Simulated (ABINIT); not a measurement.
**Run report: MoS₂, optical-spectrum calculation (part 2 of 2)**

Continued. System: MoS₂ (3 atoms in the cell). Method: Kohn-Sham DFT of a periodic cell, LDA, PseudoDojo NC SR LDA v0.4.1 standard, no spin polarisation (ABINIT 10.8.3); cutoff 952.4 eV, 12×12×2 k-mesh, fixed occupations. The structure derives from a Materials Project entry.

Geometry of the input (Å; fractional positions):
```
3.1841  0.0000  0.0000
-1.5921  2.7575  0.0000
0.0000  0.0000  17.3346
Mo 0.0000  0.0000  0.0000
S  0.3333  0.6667  0.9105
S  0.3333  0.6667  0.0895
```

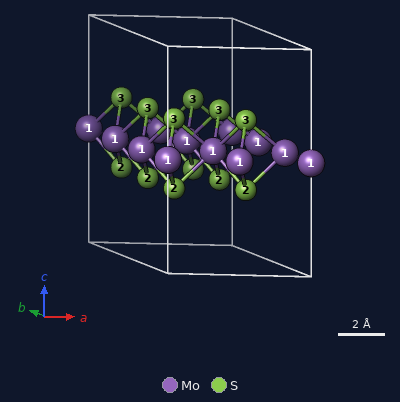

Fig. 1: The structure as given in the input (ball-and-stick view of the 2 × 3 repeat of the cell, with the vacuum cut short, seen slightly off an axis; atoms are numbered from 1 in the order of the input).

Log, continued:
```
--- !ResultsGS
iteration_state: {dtset: 1, }
comment   : Summary of ground state results
lattice_vectors:
- [  6.0171262,   0.0000000,   0.0000000, ]
- [ -3.0085631,   5.2109842,   0.0000000, ]
- [  0.0000000,   0.0000000,  32.7576464, ]
lattice_lengths: [   6.01713,    6.01713,   32.75765, ]
lattice_angles: [ 90.000,  90.000, 120.000, ] # degrees, (23, 13, 12)
lattice_volume:   1.0271209E+03
convergence: {deltae:  2.245E-12, res2:  7.153E-13, residm:  3.765E-13, diffor: null, }
etotal    :  -9.25898152E+01
entropy   :   0.00000000E+00
fermie    :  -4.75429833E-02
cartesian_stress_tensor: # hartree/bohr^3
- [  8.42027613E-05,   0.00000000E+00,   0.00000000E+00, ]
- [  0.00000000E+00,   8.42027613E-05,   0.00000000E+00, ]
- [  0.00000000E+00,   0.00000000E+00,   4.60680225E-05, ]
pressure_GPa:  -2.1033E+00
xred      :
- [  0.0000E+00,   0.0000E+00,   0.0000E+00, Mo]
- [  3.3333E-01,   6.6667E-01,   9.1051E-01,  S]
- [  3.3333E-01,   6.6667E-01,   8.9493E-02,  S]
cartesian_forces: # hartree/bohr
- [ -2.38665003E-28,  -1.37793304E-28,  -5.78241159E-19, ]
- [  1.19332501E-28,   6.88966518E-29,   7.48639983E-03, ]
- [  1.19332501E-28,   6.88966518E-29,  -7.48639983E-03, ]
force_length_stats: {min:   5.78241159E-19, max:   7.48639983E-03, mean:   4.99093322E-03, }
...

 Integrated electronic density in atomic spheres:
 ------------------------------------------------
 Atom  Sphere_radius  Integrated_density
    1        2.00000         10.50036172
    2        2.00000          3.92290951
    3        2.00000          3.92290951
================================================================================

 ----iterations are completed or convergence reached----

 Mean square residual over all n,k,spin=   16.621E-16; max=  37.649E-14
 reduced coordinates (array xred) for    3 atoms
       0.000000000000      0.000000000000      0.000000000000
       0.333333333333      0.666666666667      0.910507020000
       0.333333333333      0.666666666667      0.089492980000
 rms dE/dt=  1.1561E-01; max dE/dt=  2.4524E-01; dE/dt below (all hartree)
    1       0.000000000000      0.000000000000      0.000000000000
    2      -0.000000000000      0.000000000000     -0.245236838517
    3      -0.000000000000      0.000000000000      0.245236838517

 cartesian coordinates (angstrom) at end:
    1      0.00000000000000     0.00000000000000     0.00000000000000
    2      0.00000000000000     1.83835605066667    15.78327494336665
    3      0.00000000000000     1.83835605066667     1.55132500663335

 cartesian forces (hartree/bohr) at end:
    1     -0.00000000000000    -0.00000000000000    -0.00000000000000
    2      0.00000000000000     0.00000000000000     0.00748639983060
    3      0.00000000000000     0.00000000000000    -0.00748639983060
 frms,max,avg= 3.5291227E-03 7.4863998E-03   0.000E+00  0.000E+00  0.000E+00 h/b

 cartesian forces (eV/Angstrom) at end:
    1     -0.00000000000000    -0.00000000000000    -0.00000000000000
    2      0.00000000000000     0.00000000000000     0.38496615750505
    3      0.00000000000000     0.00000000000000    -0.38496615750505
 frms,max,avg= 1.8147479E-01 3.8496616E-01   0.000E+00  0.000E+00  0.000E+00 e/A
 length scales=  1.889726125908  1.889726125908  1.889726125908 bohr
              =  1.000000000000  1.000000000000  1.000000000000 angstroms
 Fermi (or HOMO) energy (hartree) =  -0.04754   Average Vxc (hartree)=  -0.16721
 Eigenvalues (hartree) for nkpt=  19  k points:
 kpt#   1, nband= 13, wtk=  0.00694, kpt=  0.0000  0.0000  0.2500 (reduced coord)
  -2.28015   -1.33221   -1.32421   -1.32421   -0.56531   -0.51541   -0.25570   -0.14686
  -0.14686   -0.11237   -0.10546   -0.10546   -0.04754
 prteigrs : prtvol=0 or 1, do not print more k-points.

--- !EnergyTerms
iteration_state     : {dtset: 1, }
comment             : Components of total free energy in Hartree
kinetic             :  2.99511725874466E+01
hartree             :  2.25986398015769E+02
xc                  : -1.66007758789369E+01
Ewald energy        :  1.49127291566309E+02
psp_core            :  8.39545357829378E-01
local_psp           : -4.93556574087848E+02
non_local_psp       :  1.16631272400736E+01
total_energy        : -9.25898151993577E+01
total_energy_eV     : -2.51949722383372E+03
band_energy         : -1.67294958758908E+01
...

 Cartesian components of stress tensor (hartree/bohr^3)
  sigma(1 1)=  8.42027613E-05  sigma(3 2)=  0.00000000E+00
  sigma(2 2)=  8.42027613E-05  sigma(3 1)=  0.00000000E+00
  sigma(3 3)=  4.60680225E-05  sigma(2 1)=  0.00000000E+00

-Cartesian components of stress tensor (GPa)         [Pressure= -2.1033E+00 GPa]
- sigma(1 1)=  2.47733077E+00  sigma(3 2)=  0.00000000E+00
- sigma(2 2)=  2.47733077E+00  sigma(3 1)=  0.00000000E+00
- sigma(3 3)=  1.35536802E+00  sigma(2 1)=  0.00000000E+00

================================================================================
== DATASET  2 ==================================================================

--- !DatasetInfo
iteration_state: {dtset: 2, }
dimensions: {natom: 3, nkpt: 19, mband: 23, nsppol: 1, nspinor: 1, nspden: 1, mpw: 10186, }
cutoff_energies: {ecut:  35.0, pawecutdg:  -1.0, }
electrons: {nelect:   2.60000000E+01, charge:   0.00000000E+00, occopt:   1.00000000E+00, tsmear:   1.00000000E-02, }
meta: {optdriver: 0, ionmov: 0, optcell: 0, iscf: -2, paral_kgb: 0, }
...

 mkfilename : getden/=0, take file _DEN from output of DATASET   1.

 Exchange-correlation functional for the present dataset will be:
  LDA: Perdew-Wang 92 LSD fit to Ceperley-Alder data - ixc=7
  J.P.Perdew and Y.Wang, PRB 45, 13244 (1992)

 Real(R)+Recip(G) space primitive vectors, cartesian coordinates (Bohr,Bohr^-1):
 R(1)=  6.0171262  0.0000000  0.0000000  G(1)=  0.1661923  0.0959512  0.0000000
 R(2)= -3.0085631  5.2109842  0.0000000  G(2)=  0.0000000  0.1919023  0.0000000
 R(3)=  0.0000000  0.0000000 32.7576464  G(3)=  0.0000000  0.0000000  0.0305272
 Unit cell volume ucvol=  1.0271209E+03 bohr^3
 Angles (23,13,12)=  9.00000000E+01  9.00000000E+01  1.20000000E+02 degrees

 getcut: wavevector=  0.0000  0.0000  0.0000  ngfft=  36  36 180
         ecut(hartree)=     35.000   => boxcut(ratio)=   2.06329
--------------------------------------------------------------------------------

================================================================================
 Non-SCF case, kpt    1 (  0.00000  0.00000  0.25000), residuals and eigenvalues=
  3.82E-13  2.44E-13  6.56E-13  2.76E-13  8.42E-13  2.46E-13  1.46E-13  8.58E-13
  7.89E-13  4.21E-13  6.20E-13  5.87E-13  4.47E-13  4.07E-13  7.03E-13  9.38E-13
  6.35E-13  8.06E-13  6.86E-13  4.20E-13  1.58E-12  1.77E-10  1.40E-07
 -2.2801E+00 -1.3322E+00 -1.3242E+00 -1.3242E+00 -5.6531E-01 -5.1541E-01
 -2.5570E-01 -1.4686E-01 -1.4686E-01 -1.1237E-01 -1.0546E-01 -1.0546E-01
 -4.7543E-02  5.2803E-02  5.2803E-02  6.3396E-02  6.3396E-02  1.5499E-01
  1.6516E-01  1.8082E-01  2.0938E-01  2.5761E-01  2.7823E-01
 prteigrs : prtvol=0 or 1, do not print more k-points.

--- !ResultsGS
iteration_state: {dtset: 2, }
comment   : Summary of ground state results
lattice_vectors:
- [  6.0171262,   0.0000000,   0.0000000, ]
- [ -3.0085631,   5.2109842,   0.0000000, ]
- [  0.0000000,   0.0000000,  32.7576464, ]
lattice_lengths: [   6.01713,    6.01713,   32.75765, ]
lattice_angles: [ 90.000,  90.000, 120.000, ] # degrees, (23, 13, 12)
lattice_volume:   1.0271209E+03
convergence: {deltae:  0.000E+00, res2:  0.000E+00, residm:  9.975E-13, diffor:  0.000E+00, }
etotal    :  -9.25898152E+01
entropy   :   0.00000000E+00
fermie    :  -4.75429833E-02
cartesian_stress_tensor: null
pressure_GPa: null
xred      :
- [  0.0000E+00,   0.0000E+00,   0.0000E+00, Mo]
- [  3.3333E-01,   6.6667E-01,   9.1051E-01,  S]
- [  3.3333E-01,   6.6667E-01,   8.9493E-02,  S]
cartesian_forces: null
force_length_stats: {min: null, max: null, mean: null, }
...

 Integrated electronic density in atomic spheres:
 ------------------------------------------------
 Atom  Sphere_radius  Integrated_density
    1        2.00000         10.50036172
    2        2.00000          3.92290951
    3        2.00000          3.92290951
================================================================================

 ----iterations are completed or convergence reached----

 Mean square residual over all n,k,spin=   56.527E-14; max=  99.748E-14
 reduced coordinates (array xred) for    3 atoms
       0.000000000000      0.000000000000      0.000000000000
       0.333333333333      0.666666666667      0.910507020000
       0.333333333333      0.666666666667      0.089492980000

 cartesian coordinates (angstrom) at end:
    1      0.00000000000000     0.00000000000000     0.00000000000000
    2      0.00000000000000     1.83835605066667    15.78327494336665
    3      0.00000000000000     1.83835605066667     1.55132500663335
 length scales=  1.889726125908  1.889726125908  1.889726125908 bohr
              =  1.000000000000  1.000000000000  1.000000000000 angstroms
 Eigenvalues (hartree) for nkpt=  19  k points:
 kpt#   1, nband= 23, wtk=  0.00694, kpt=  0.0000  0.0000  0.2500 (reduced coord)
  -2.28015   -1.33221   -1.32421   -1.32421   -0.56531   -0.51541   -0.25570   -0.14686
  -0.14686   -0.11237   -0.10546   -0.10546   -0.04754    0.05280    0.05280    0.06340
   0.06340    0.15499    0.16516    0.18082    0.20938    0.25761    0.27823
 prteigrs : prtvol=0 or 1, do not print more k-points.

================================================================================
== DATASET  3 ==================================================================

--- !DatasetInfo
iteration_state: {dtset: 3, }
dimensions: {natom: 3, nkpt: 19, mband: 19, nsppol: 1, nspinor: 1, nspden: 1, mpw: 10186, }
cutoff_energies: {ecut:  35.0, pawecutdg:  -1.0, }
electrons: {nelect:   2.60000000E+01, charge:   0.00000000E+00, occopt:   1.00000000E+00, tsmear:   1.00000000E-02, }
meta: {optdriver: 8, wfk_task: 7, }
...

 mkfilename : getwfk/=0, take file _WFK from output of DATASET   2.

 Exchange-correlation functional for the present dataset will be:
  LDA: Perdew-Wang 92 LSD fit to Ceperley-Alder data - ixc=7
  J.P.Perdew and Y.Wang, PRB 45, 13244 (1992)

--------------------------------------------------------------------------------

 Computation of velocity matrix elements (DDK)

 Parameters extracted from the Abinit header:
    ecut:     35.0
    nkpt:    288
    mband:   23
    nsppol:  1
    nspinor: 1
    useylm:  0
    inclvkb: 2
    bmin: 1, bmax: 23
    Computing diagonal and off-diagonal matrix elements
    Between band index bmin: 1, bmax: 23

== END DATASET(S) ==============================================================
================================================================================

 -outvars: echo values of variables after computation  --------
            acell      1.8897261259E+00  1.8897261259E+00  1.8897261259E+00 Bohr
           etotal1    -9.2589815199E+01
           etotal3     0.0000000000E+00
            fcart1    -2.3866500281E-28 -1.3779330362E-28 -5.7824115866E-19
                       1.1933250141E-28  6.8896651811E-29  7.4863998306E-03
                       1.1933250141E-28  6.8896651811E-29 -7.4863998306E-03
            fcart3     0.0000000000E+00  0.0000000000E+00  0.0000000000E+00
                       0.0000000000E+00  0.0000000000E+00  0.0000000000E+00
                       0.0000000000E+00  0.0000000000E+00  0.0000000000E+00
            rprim      3.1841260822E+00  0.0000000000E+00  0.0000000000E+00
                      -1.5920630411E+00  2.7575340760E+00  0.0000000000E+00
                       0.0000000000E+00  0.0000000000E+00  1.7334599950E+01
           strten1     8.4202761260E-05  8.4202761285E-05  4.6068022529E-05
                       0.0000000000E+00  0.0000000000E+00  0.0000000000E+00
           strten3     0.0000000000E+00  0.0000000000E+00  0.0000000000E+00
                       0.0000000000E+00  0.0000000000E+00  0.0000000000E+00
           xangst      0.0000000000E+00  0.0000000000E+00  0.0000000000E+00
                       2.7450426253E-16  1.8383560507E+00  1.5783274943E+01
                       2.7450426253E-16  1.8383560507E+00  1.5513250066E+00
             xred      0.0000000000E+00  0.0000000000E+00  0.0000000000E+00
                       3.3333333333E-01  6.6666666667E-01  9.1050702000E-01
                       3.3333333333E-01  6.6666666667E-01  8.9492980000E-02
 Calculation completed.
```

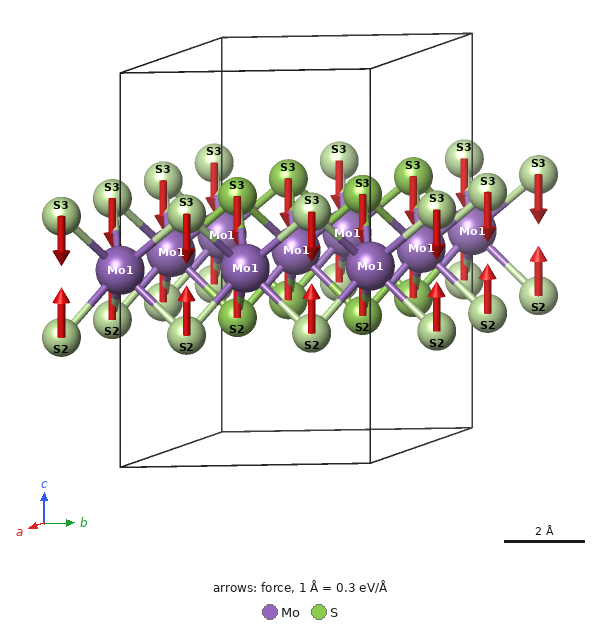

Fig. 2: Forces on the atoms as red arrows (ball-and-stick view of the 2 × 2 repeat of the cell, with the vacuum cut short, seen slightly off an axis; neighbours outside the cell are drawn fainter; atoms are numbered from 1 in the order of the input). The largest act on S2, S3 (0.38 eV/Å). The geometry is not a stationary point of this energy.

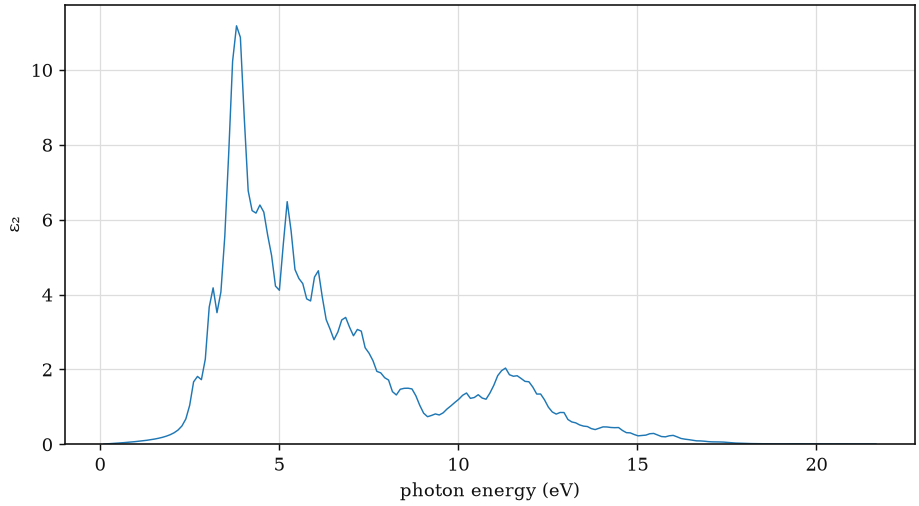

Fig. 3: Imaginary part of the dielectric function (first component that the program prints). The highest peak, 11.2, lies at 3.81 eV.

Results in brief:

| quantity | value |
| --- | --- |
| outcome | converged |
| space group (tolerance 0.01 Å) | P-6m2 (187) |
| electrons treated | 26 |
| free energy | −2519.4972 eV |
| Fermi energy of the self-consistent step | −1.294 eV |
| pressure | −2.10 GPa |
| largest force (length of the vector) | 0.385 eV/Å |

Points of doubt noted for this run: second order with scissor.

Hardware used: one thread of Arm Neoverse V1. The host was shared with other jobs.
